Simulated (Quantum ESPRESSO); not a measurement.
# Energy of Mo$_{2}$N along an even scaling of the cell

System: Mo$_{2}$N (I4₁/amd, 6 atoms in the cell).
Method: Kohn-Sham DFT of a periodic cell, PBE, SSSP 1.3 efficiency PBE, no spin polarisation (Quantum ESPRESSO 7.5).

The 7 runs differ only in the geometry, by an even scaling of the cell at fixed fractional positions. The structure derives from an entry of the Crystallography Open Database.

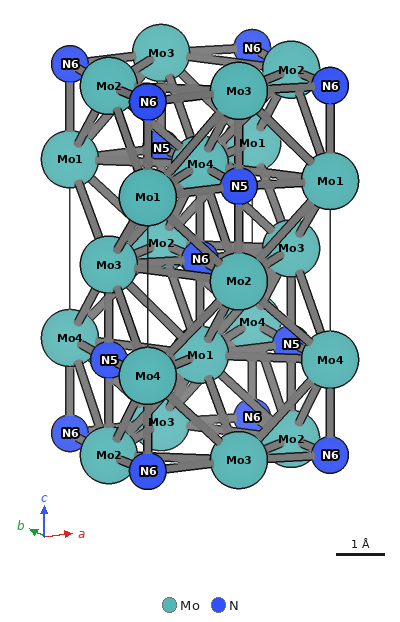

Figure 1. The structure of run 4 (ball-and-stick view of the cell 2 times as large as that of the calculation, set on its symmetry axes, seen at an oblique angle; atoms are numbered from 1 in the order of the input).

## Input of run 4
```
&CONTROL
  calculation = 'scf'
  prefix = 'pwscf'
  outdir = './tmp'
  pseudo_dir = './pseudo'
  tprnfor = .true.
  tstress = .true.
  disk_io = 'nowf'
/
&SYSTEM
  ibrav = 0
  nat = 6
  ntyp = 2
  ecutwfc = 60
  ecutrho = 480
  nbnd = 44
  occupations = 'smearing'
  smearing = 'fd'
  degauss = 0.00367493
/
&ELECTRONS
  conv_thr = 1.2d-09
  electron_maxstep = 120
  mixing_beta = 0.5
/
ATOMIC_SPECIES
Mo    95.9500 Mo_ONCV_PBE-1.0.oncvpsp.upf
N     14.0070 N.pbe-n-radius_5.UPF
CELL_PARAMETERS angstrom
  -2.1000000000    2.1000000000    4.0000000000
   2.1000000000   -2.1000000000    4.0000000000
   2.1000000000    2.1000000000   -4.0000000000
ATOMIC_POSITIONS crystal
Mo     0.7420000000    0.7420000000    0.0000000000
Mo     0.4920000000    0.9920000000    0.5000000000
Mo     0.0080000000    0.5080000000    0.5000000000
Mo     0.2580000000    0.2580000000    0.0000000000
N      0.7500000000    0.2500000000    0.5000000000
N      0.0000000000    0.0000000000    0.0000000000
K_POINTS automatic
9 9 9 0 0 0
```

Command:
```bash
OMP_NUM_THREADS=1 mpirun -n 2 pw.x -nk 2 -in pw.in > pw.out
```

Run 3 differs from it as follows:
```diff
-  -2.1000000000    2.1000000000    4.0000000000
-   2.1000000000   -2.1000000000    4.0000000000
-   2.1000000000    2.1000000000   -4.0000000000
+  -2.0859056156    2.0859056156    3.9731535535
+   2.0859056156   -2.0859056156    3.9731535535
+   2.0859056156    2.0859056156   -3.9731535535
```

## Results, with one run withheld

| run | volume per atom (Å³) | free energy per atom, from the lowest run given (meV) | pressure (GPa) |
| --- | --- | --- | --- |
| 1 | 11.054 | 109.70 | 35.32 |
| 2 | 11.290 | 64.45 | 26.08 |
| 3 | 11.525 | ? | ? |
| 4 | 11.760 | 11.31 | 10.29 |
| 5 | 11.995 | 0.96 | 3.56 |
| 6 | 12.230 | 0.00 | −2.50 |
| 7 | 12.466 | 7.48 | −7.95 |

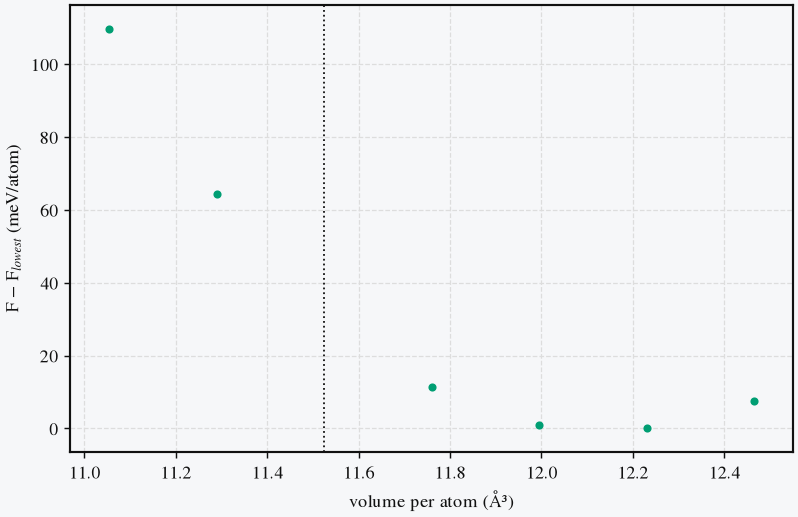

Figure 2. Free energy per atom of the runs given; the dotted line marks run 3.

Fit the runs given and predict run 3.

A cubic polynomial in V^(−2/3) (the Birch–Murnaghan form), fitted to the 6 runs given, misses them by at most 0.04 meV per atom. With x = V^(−2/3) − 0.19314 Å⁻², it reads F = 9.9937 + 5633.6 x + 7.435e+05 x² + 4.7294e+05 x³ (meV per atom). At run 3 it gives 32.12 meV per atom, and the run itself gives 32.08. The slope of the fit gives a pressure −dF/dV of 17.96 GPa there, and the run prints 17.77 GPa. The two needn't agree exactly: the fit is approximate, and the printed stress carries an error of its own. The fit has its minimum at 12.138 Å³ per atom, where V d²F/dV² gives 310 GPa. Cell shape and fractional positions are held, so this is the stiffness under even scaling; the relaxed bulk modulus wasn't computed.

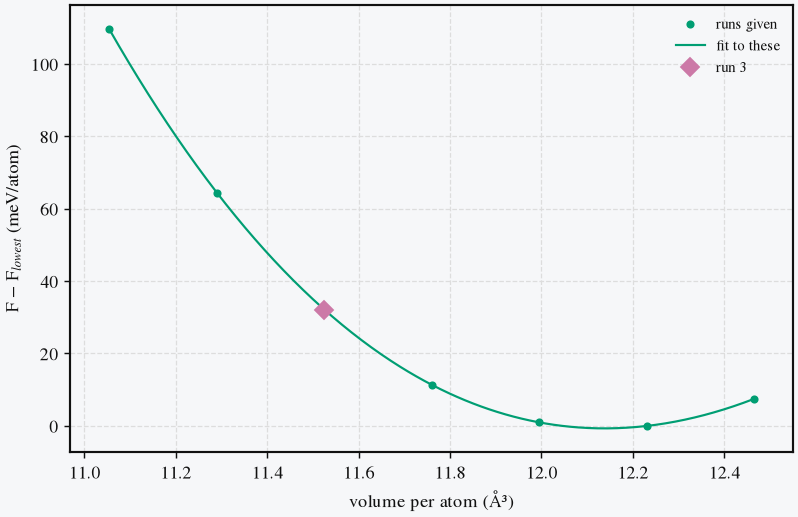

Figure 3. The fit and the withheld run.

## Some lines of the output (run 3)
```
[...]
     total energy              =    -588.72895596 Ry
     total energy              =    -588.94267321 Ry
     total energy              =    -589.06870596 Ry
     total energy              =    -589.07249295 Ry
     total energy              =    -589.07319908 Ry
     total energy              =    -589.07323825 Ry
     total energy              =    -589.07323857 Ry
     total energy              =    -589.07324004 Ry
     total energy              =    -589.07324007 Ry
     the Fermi energy is    22.1299 ev
!    total energy              =    -589.07324007 Ry
     The total energy is F=E-TS. E is the sum of the following terms:
     Computing stress (Cartesian axis) and pressure
          total   stress  (Ry/bohr**3)                   (kbar)     P=      177.66
```

Timing: 7 timed runs behind this (PBE single point; inputs of 6 atoms) took 2.2 to 2.7 min of wall time each (median 2.5 min), on 2 MPI ranks of Arm Neoverse V2. The hosts were shared, so the times are rough.
